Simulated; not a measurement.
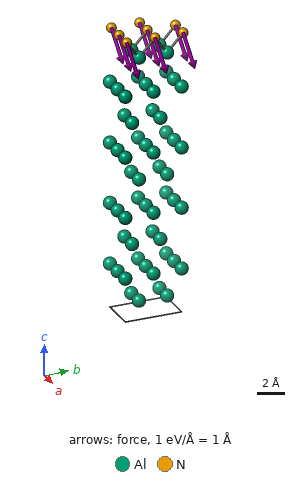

Starting geometry of a slab of composition Al9N (cut from the P6_3/mmc phase) with the computed forces as purple arrows. A ball-and-stick model of the 2 × 2 repeat of the cell, outlined in the plane, without the vacuum, seen slightly off an axis.

Case: N over the place (1/4, 2/4) of the surface cell, its height relaxed. The slab is the (0 0 1) face of Al with N on it. 9 atoms are held fixed.

All numbers below come from DFT PBEsol, scalar-relativistic, plane waves, PAW.

Input
```yaml
crystal:
  lattice:
    - [2.8362844918, 0.0, 0.0]
    - [-1.4181422459, 2.4562944222, 0.0]
    - [0.0, 0.0, 37.6442989108]
  atoms:
    - { symbol: Al, position: [0.3333333333, 0.6666666667, 0.2257978033] }
    - { symbol: Al, position: [0.0, 0.0, 0.2877072406] }
    - { symbol: Al, position: [0.6666666667, 0.3333333333, 0.3496166779] }
    - { symbol: Al, position: [0.0, 0.0, 0.4115261153] }
    - { symbol: Al, position: [0.3333333333, 0.6666666667, 0.4729161237] }
    - { symbol: Al, position: [0.0, 0.0, 0.5342805556] }
    - { symbol: Al, position: [0.6666666667, 0.3333333333, 0.5966221375] }
    - { symbol: Al, position: [0.0, 0.0, 0.6583877038] }
    - { symbol: Al, position: [0.3333333333, 0.6666666667, 0.7209215701] }
    - { symbol: "N", position: [0.5833333333, 1.1666666667, 0.7602369523] }
basis:
  ecutwfc: 420
kpoints:
  mp_grid: { grid: [12, 12, 1] }
hamiltonian:
  xc: pbesol
scf:
  occupations: { method: gaussian, width: 0.1 }
output:
  forces: true
  eigenvalues: true
relax:
  adjacent_minimum: "off"
  f_tol: 0.02
  max_steps: 25
  constraints: [{ sites: [0, 1, 2, 3, 4, 5, 6, 7, 8] }, { site: 9, fix: xy }]
efield:
  axis: 3
  dipole_correction: true
  ramp_width: 0.04
```

Run as
```bash
dft run input.yaml --threads 1 --pin off --max-ram 2560MiB --backend cpu --events-out ev --progress --plain --runs-dir out
```

### Is this structure relaxed? If not, where do the atoms go?

It isn't relaxed: the largest force vector, on N10, is 3.01 eV/Å. The atoms end up moving mostly along the starting forces (cosine between the two patterns 0.95). The energy falls by 0.655 eV per cell of the calculation in 4 accepted moves (5 points after the start). Largest force component left free by the constraints: 2.9 eV/Å at the start, 0.0016 eV/Å at the end. 1 step only repeated the SCF at the same geometry. The largest move is that of N10, 0.38 Å along the normal (−c). Al stays in place. The cell stays as it was. Near-neighbour distances that change, for instance: Al9–N10 1.923 → 1.651 Å, Al9–N10 (another image) 2.390 → 2.177 Å. Among the angles between lasting bonds that change: N10–Al9–N10 81.5° → 94.6°, Al9–N10–Al9 81.5° → 94.6°, Al9–N10–Al9 72.8° → 81.3°.

Limits of the set-up: the periodic images lie only 2.8 Å apart, so the values are limited by the cell's size.

Time and hardware: the PBEsol relaxation behind this (10 atoms in its input) took 3 min of wall time on one thread of Intel Xeon at 2.7 GHz, with a peak memory of 0.6 GiB. The host was shared, so the time is rough. The program was a development build.
